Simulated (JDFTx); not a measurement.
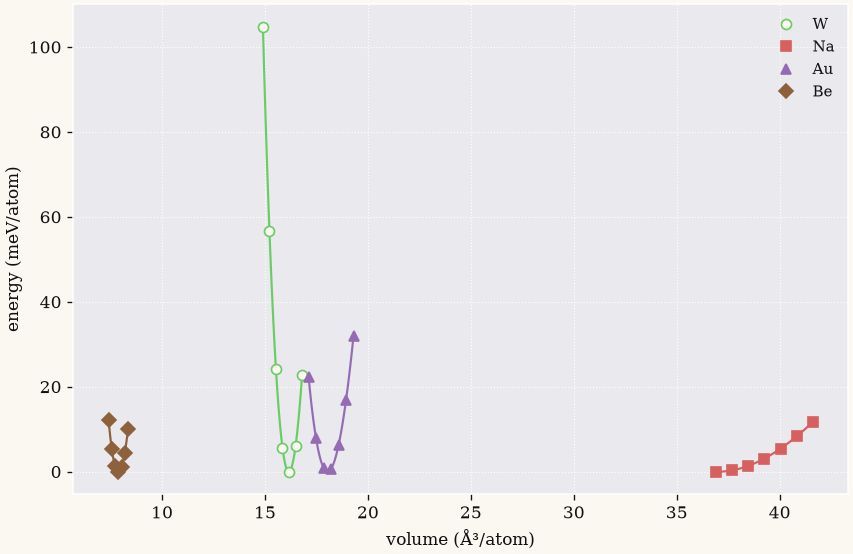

The plot gives the computed energy against volume, with one curve for each element, for Au, Be, Na and W (all in space group Im-3m (No. 229)).

Computed with JDFTx 1.7.0 (patched build): plane-wave DFT, no spin polarisation; energies at scaled volumes of the given cell, shape and fractions fixed, counted from the fit's minimum, third-order Birch-Murnaghan fit. Level: PBE.

```
       setting                           value
   occupations                     Fermi–Dirac
smearing width                         0.05 eV
    potentials  PseudoDojo SR PBE 0.5 standard
```

Settings that differ: W: density cutoff 4030 eV, wave cutoff 1010 eV, k mesh 12×12×12; Na: density cutoff 4790 eV, wave cutoff 1200 eV, k mesh 9×9×9; Au: density cutoff 4140 eV, wave cutoff 1030 eV, k mesh 11×11×11; Be: density cutoff 4790 eV, wave cutoff 1200 eV, k mesh 15×15×15.

Tabulate the plotted points.

W:
```csv
volume (Å³/atom),energy (meV/atom)
14.90,105
15.21,57
15.53,24
15.85,6
16.16,0
16.48,6
16.80,23
```

Na:
```csv
volume (Å³/atom),energy (meV/atom)
36.90,0.00
37.69,0.32
38.47,1.37
39.26,3.09
40.04,5.43
40.83,8.31
41.61,11.70
```

Au:
```csv
volume (Å³/atom),energy (meV/atom)
17.11,22.40
17.48,7.82
17.84,0.91
18.21,0.67
18.57,6.24
18.94,16.89
19.30,32.02
```

Be:
```csv
volume (Å³/atom),energy (meV/atom)
7.3989,12.27
7.5563,5.35
7.7137,1.33
7.8712,0.00
8.0286,1.12
8.1860,4.49
8.3434,9.93
```

Keep in mind: the fit and the printed pressures may not fully agree, or the minimum may lie near the end of the range (Na); spin-orbit coupling left out, heavy elements (Au).
